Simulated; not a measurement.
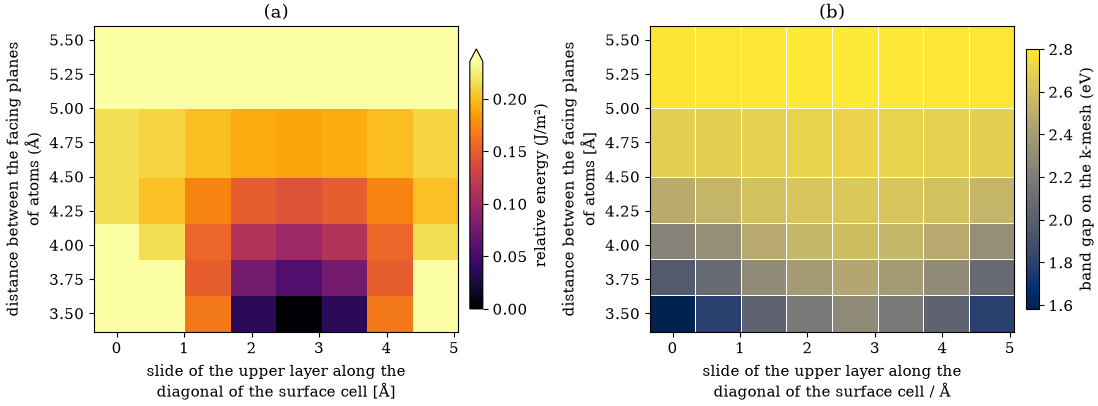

A bilayer of two SnO sheets (8 atoms in the cell). The upper layer of a bilayer is slid along a line and lifted, both layers rigid. First axis: slide of the upper layer along the diagonal of the surface cell, from Sn5 above Sn4. Second axis: distance between the facing planes of atoms. The scan uses an 8 × 6 grid; 30 points were computed and 18 follow by symmetry. Points are written as (first, second). Energies: J/m², counted from the lowest grid point. Computed with DFT PBE+D3(BJ), scalar-relativistic, plane waves, PAW. Settings: cutoff 420 eV, k-mesh 7×7×1, gaussian smearing 0.05 eV, no spin polarisation.

Panel (a) is the energy and panel (b) the computed band gap on the k-mesh on the same grid.

In the figure: one coloured cell a grid point, one colour for all values above the top of the scale.

How does the band gap on the k-mesh vary over the map, and what is it at the lowest grid point?

Answer. It runs from 1.58 eV at (0.00 Å, 3.50 Å) to 2.80 eV at (2.70 Å, 5.30 Å). At the lowest grid point, (2.70 Å, 3.50 Å), it is 2.28 eV. That point lies on the edge of the scan.

PAW datasets: the set soft_1.

Time and hardware: the run behind this (8 atoms in its input) needed 3.3 min on 2 threads of Intel Xeon 6975P-C (Granite Rapids). Command: `dft run input.yaml --threads 2 --pin off --max-ram 6144MiB --backend cpu --events-out ev --progress --plain --runs-dir out`. The host was shared, and the program was a development build.
